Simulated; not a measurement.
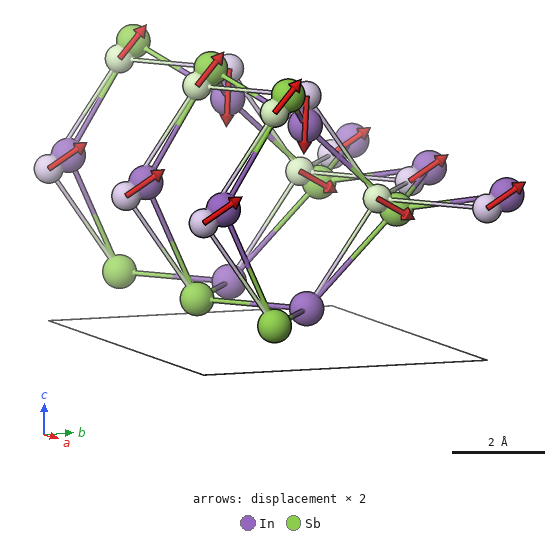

This is a constrained relaxation of a slab of composition InSb (cut from the F-43m phase). The starting structure is drawn faded, the final one solid; red arrows show the displacements, magnified 2 times.

A ball-and-stick model of the cell of the calculation, outlined in the plane, without the vacuum, seen slightly off an axis.

Case: clean slab, lower planes held. The slab is the (1 1 0) face of InSb. 4 atoms are held fixed.

Method: DFT PBE, scalar-relativistic, plane waves, PAW. Set-up: plane-wave cutoff 420 eV; k-point mesh 2 × 3 × 1; occupations gaussian; smearing width 0.1 eV; no spin polarisation; dipole correction; atoms relaxed in a fixed cell; force threshold 0.03 eV/Å; at most 70 steps.

**What happened in the run?**

After 6 geometry steps the energy has fallen by 1.459 eV per cell of the calculation. Largest force component left free by the constraints: 0.76 eV/Å at the start, 0.0098 eV/Å at the end. The largest moves, 0.65 Å, are those of In atoms. By element the largest moves are In 0.65 Å, Sb 0.51 Å. The cell doesn't change. Near-neighbour distances that change, for instance: In–Sb 2.873 → 2.962 Å, In–Sb 2.873 → 2.931 Å, In–Sb 2.873 → 2.893 Å. Bond angles that change, for instance: In–Sb–In 109.5° → 87.2°, Sb–In–Sb 109.5° → 125.1°, Sb–In–Sb 109.5° → 94.1°.

Timing: a run of the PBE relaxation behind this (12 atoms in its input) took 1.9 min of wall time on 4 threads of Arm Neoverse V2, with a peak memory of 2.2 GiB. The command was `dft run input.yaml --threads 4 --pin off --max-ram 10240MiB --backend cpu --events-out ev --progress --plain --runs-dir out`. The host was shared, so the time is rough. The program was a development build.
